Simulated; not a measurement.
# Two runs on W$_{3}$N$_{4}$

System: W$_{3}$N$_{4}$ (P4/mmm, 7 atoms in the cell).
Method of run 1: DFT PBE, scalar-relativistic, plane waves, PAW, no spin polarisation.

The structure derives from an entry of the Crystallography Open Database. Text and figures count atoms from 1; the logs count them from 0 in places.

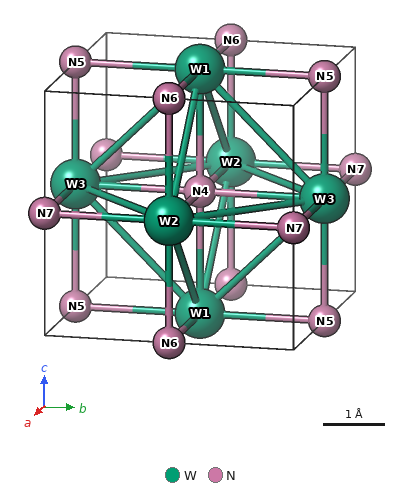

**Figure 1.** The structure (ball-and-stick view of the cell of the calculation, seen slightly off an axis; atoms are numbered from 1 in the order of the input). An atom can appear more than once, as a periodic image.

### Input file, run 1
```yaml
crystal:
  lattice:
    - [4.2161367386, 0.0, 0.0]
    - [0.0, 4.2161367386, 0.0]
    - [0.0, 0.0, 4.1318140038]
  atoms:
    - { symbol: W, position: [0.5, 0.5, 0.0] }
    - { symbol: W, position: [0.0, 0.5, 0.5] }
    - { symbol: W, position: [0.5, 0.0, 0.5] }
    - { symbol: "N", position: [0.5, 0.5, 0.5] }
    - { symbol: "N", position: [0.5, 0.0, 0.0] }
    - { symbol: "N", position: [0.0, 0.5, 0.0] }
    - { symbol: "N", position: [0.0, 0.0, 0.5] }
basis:
  ecutwfc: 420
kpoints:
  mp_grid: { grid: [10, 10, 10] }
hamiltonian:
  xc: pbe
scf:
  occupations: { method: gaussian, width: 0.15 }
output:
  forces: true
  stress: true
  eigenvalues: true
```

Command:
```bash
dft run input.yaml --threads 2 --pin off --max-ram 5120MiB --backend cpu --events-out ev --progress --plain --runs-dir out
```

Hardware: 2 threads of Intel Xeon (Granite Rapids), 32 GiB of memory available, shared host.

### Output, shortened to warnings, some set-up lines, iterations and results (run 1)
```
Basis set: ecut = 420 eV, 1401 PW (Γ), exchange–correlation on 60×60×60 points (8 copies of the dense FFT grid, shifted against one another)
Symmetry: 16 space group operations
k-points: 126 of 1000
Initial density: superposition of atomic densities (neutral atoms: chi_scale 0, normalization atom), corrected by the library's trained network
[...]
SCF iter   1: F=—  HF=-32690.778226 eV  |F-HF|=—  |Δ(HF+E_count)|=         —  Δρ=6.98e-3  dr2=2.95e-2  ethr=1.77e-3  ⟨swp⟩=6.3  Hψ=19847  notcnv=0
SCF iter   2: F=—  HF=-32690.772769 eV  |F-HF|=—  |Δ(HF+E_count)|=   5.46e-3  Δρ=2.52e-3  dr2=2.64e-3  ethr=4.75e-5  ⟨swp⟩=2.4  Hψ=9748  notcnv=0
SCF iter   3: F=—  HF=-32690.771805 eV  |F-HF|=—  |Δ(HF+E_count)|=   9.64e-4  Δρ=5.91e-4  dr2=2.38e-4  ethr=4.26e-6  ⟨swp⟩=2.0  Hψ=8509  notcnv=0
SCF iter   4: F=—  HF=-32690.771761 eV  |F-HF|=—  |Δ(HF+E_count)|=   4.38e-5  Δρ=1.76e-4  dr2=2.28e-5  ethr=3.83e-7  ⟨swp⟩=2.0  Hψ=6941  notcnv=0
SCF iter   5: F=—  HF=-32690.772387 eV  |F-HF|=—  |Δ(HF+E_count)|=   6.26e-4  Δρ=3.44e-5  dr2=6.31e-7  ethr=3.67e-8  ⟨swp⟩=2.0  Hψ=6970  notcnv=0
SCF iter   6: F=-32690.772387 eV  HF=-32690.772387 eV  |F-HF|=7.31e-9  |Δ(HF+E_count)|=   9.39e-8  Δρ=8.18e-6  dr2=3.25e-8  ethr=1.61e-10  ⟨swp⟩=10.5  Hψ=22406  notcnv=0
SCF 1 converged in 6 iterations: F = -32690.772387 eV  dr2 = 3.25e-8
SCF converged after 6 iterations
Free energy (F): -32690.772387 eV
Harris-Foulkes:  -32690.772387 eV  (|F-HF|=7.31e-9)
Internal energy: -32690.741031 eV  (E = F + TS)
E sigma→0 (E₀):  -32690.756709 eV
Entropy (-TS):   -0.031355 eV (-4.479 meV/atom)
Fermi energy:    19.270739 eV
--- Per-component energies (eV) ---
  E_band       = -271.714344
  E_kinetic    = 1883.727683
  E_local      = -2931.794153  (includes V_loc(G=0)·N_el)
  E_nonlocal   = 181.822849
  E_hartree    = 1034.971871
  E_xc         = -1042.888776
  E_vxc        = -1024.375107  (∫ρ·V_xc dr)
  E_paw        = -26196.201017  (= ΣΔE_a)
  E_vpaw       = -451.038098  (= ΣTr[D̂ρ^β])
  E_aug_tail   = 0.000303  (compensation charges beyond the density's cutoff)
  E_ewald      = -5620.379791
  E_smearing   = -0.031355  (= −TS)
  E_closure    = -0.000000  (closes the sum)
  Σ components = -32690.772387   (vs F -32690.772387, Δ=0.00e0)
--- Forces (eV/Å), atoms counted from 1 ---
  atom   1  W      0.00000000    -0.00000000     0.00000000
  atom   2  W      0.00000000    -0.00000000     0.00000000
  atom   3  W     -0.00000000     0.00000000     0.00000000
  atom   4  N      0.00000000    -0.00000000     0.00000000
  atom   5  N     -0.00000000     0.00000000     0.00000000
  atom   6  N      0.00000000     0.00000000     0.00000000
  atom   7  N     -0.00000000    -0.00000000     0.00000000
  max |Σ_I F_I| component: 1.89e-28 eV/Å
--- Stress (GPa, compression-positive) ---
        3.047456       0.000000       0.000000
        0.000000       3.047456       0.000000
        0.000000       0.000000      16.314003
  P = ⅓ Tr σ = 7.4696 GPa (74.696 kbar)
```

Run 2 used a changed input.

### The two runs side by side

```tsv
quantity	run 1	run 2
outcome	converged	converged
free energy per atom (eV)	−4670.1103	−4670.1200
energy per atom, smearing taken to zero (eV)	−4670.1081	−4670.1177
gap on the mesh (eV)	0.00	0.00
pressure (GPa)	7.47	1.60
volume per atom (Å³)	10.49	10.65
largest force (eV/Å)	0.000	0.000
SCF iterations	6	6
irreducible k-points	126	126
plane waves at Γ	1401	1419
wall time (shared host)	4.8 s	4.5 s
```

What was changed in the input?

The change (lines with − go, lines with + come):
```diff
-    - [0.0, 0.0, 4.1318140038]
+    - [0.0, 0.0, 4.1950560549]
```

With the same functional and potentials, run 2 lies 9.7 meV per atom lower. The pressure goes from 7.47 to 1.60 GPa. The volume per atom goes from 10.49 to 10.65 Å³. The number of SCF iterations is the same. The plane waves at Γ go from 1401 to 1419.

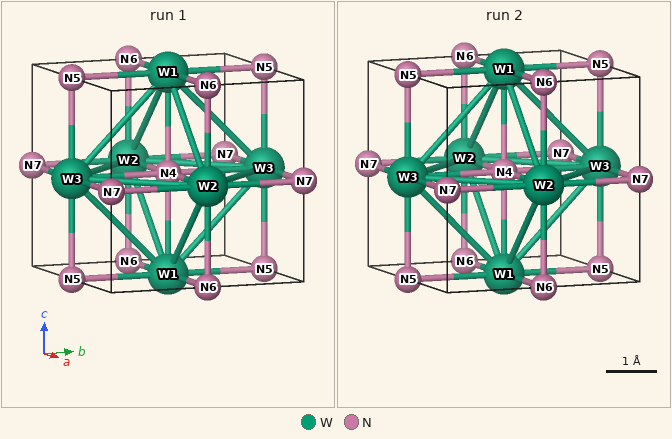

**Figure 2.** The two input geometries at one scale (ball-and-stick view of the cell of the calculation, seen slightly off an axis). The atoms keep their places relative to the cell (all moves are under 0.005 Å). The drawn cell changes as follows: a = b stay at 4.216 Å, c 4.132 → 4.195 Å (+1.5 %); the volume changes by +1.5 %. Among the contacts that change: W1–N4 2.066 → 2.098 Å, W1–W2 2.952 → 2.974 Å.

### Output, shortened to warnings, some set-up lines, iterations and results (run 2)
```
Basis set: ecut = 420 eV, 1419 PW (Γ), exchange–correlation on 60×60×60 points (8 copies of the dense FFT grid, shifted against one another)
Symmetry: 16 space group operations
k-points: 126 of 1000
Initial density: superposition of atomic densities (neutral atoms: chi_scale 0, normalization atom), corrected by the library's trained network
[...]
SCF iter   1: F=—  HF=-32690.846482 eV  |F-HF|=—  |Δ(HF+E_count)|=         —  Δρ=7.05e-3  dr2=3.11e-2  ethr=1.77e-3  ⟨swp⟩=6.4  Hψ=19805  notcnv=0
SCF iter   2: F=—  HF=-32690.840668 eV  |F-HF|=—  |Δ(HF+E_count)|=   5.81e-3  Δρ=2.58e-3  dr2=2.65e-3  ethr=5.01e-5  ⟨swp⟩=2.8  Hψ=10281  notcnv=0  defer=2
SCF iter   3: F=—  HF=-32690.839673 eV  |F-HF|=—  |Δ(HF+E_count)|=   9.95e-4  Δρ=6.14e-4  dr2=2.69e-4  ethr=4.27e-6  ⟨swp⟩=2.0  Hψ=8610  notcnv=0  defer=2
SCF iter   4: F=—  HF=-32690.839622 eV  |F-HF|=—  |Δ(HF+E_count)|=   5.10e-5  Δρ=2.74e-4  dr2=6.17e-5  ethr=4.35e-7  ⟨swp⟩=2.0  Hψ=6972  notcnv=0  defer=2
SCF iter   5: F=—  HF=-32690.840232 eV  |F-HF|=—  |Δ(HF+E_count)|=   6.10e-4  Δρ=4.84e-5  dr2=1.63e-6  ethr=9.96e-8  ⟨swp⟩=2.0  Hψ=6738  notcnv=0  defer=2
SCF iter   6: F=-32690.840232 eV  HF=-32690.840232 eV  |F-HF|=1.33e-8  |Δ(HF+E_count)|=   8.89e-8  Δρ=8.62e-6  dr2=3.63e-8  ethr=1.61e-10  ⟨swp⟩=8.8  Hψ=25634  notcnv=0
SCF 1 converged in 6 iterations: F = -32690.840232 eV  dr2 = 3.63e-8
SCF converged after 6 iterations
Free energy (F): -32690.840232 eV
Harris-Foulkes:  -32690.840232 eV  (|F-HF|=1.33e-8)
Internal energy: -32690.807377 eV  (E = F + TS)
E sigma→0 (E₀):  -32690.823805 eV
Entropy (-TS):   -0.032855 eV (-4.694 meV/atom)
Fermi energy:    18.929401 eV
--- Per-component energies (eV) ---
  E_band       = -290.368336
  E_kinetic    = 1879.175406
  E_local      = -2965.131391  (includes V_loc(G=0)·N_el)
  E_nonlocal   = 181.463716
  E_hartree    = 1043.637051
  E_xc         = -1041.555424
  E_vxc        = -1022.608552  (∫ρ·V_xc dr)
  E_paw        = -26195.749671  (= ΣΔE_a)
  E_vpaw       = -450.540413  (= ΣTr[D̂ρ^β])
  E_aug_tail   = 0.000326  (compensation charges beyond the density's cutoff)
  E_ewald      = -5592.647391
  E_smearing   = -0.032855  (= −TS)
  E_closure    = 0.000000  (closes the sum)
  Σ components = -32690.840232   (vs F -32690.840232, Δ=0.00e0)
--- Forces (eV/Å), atoms counted from 1 ---
  atom   1  W     -0.00000000     0.00000000     0.00000000
  atom   2  W      0.00000000     0.00000000     0.00000000
  atom   3  W      0.00000000     0.00000000     0.00000000
  atom   4  N     -0.00000000     0.00000000     0.00000000
  atom   5  N      0.00000000    -0.00000000     0.00000000
  atom   6  N      0.00000000     0.00000000     0.00000000
  atom   7  N      0.00000000     0.00000000     0.00000000
  max |Σ_I F_I| component: 8.58e-29 eV/Å
--- Stress (GPa, compression-positive) ---
        0.648289       0.000000       0.000000
        0.000000       0.648289       0.000000
        0.000000       0.000000       3.496199
  P = ⅓ Tr σ = 1.5976 GPa (15.976 kbar)
```

For both runs: Spin–orbit coupling is left out, which matters for W.
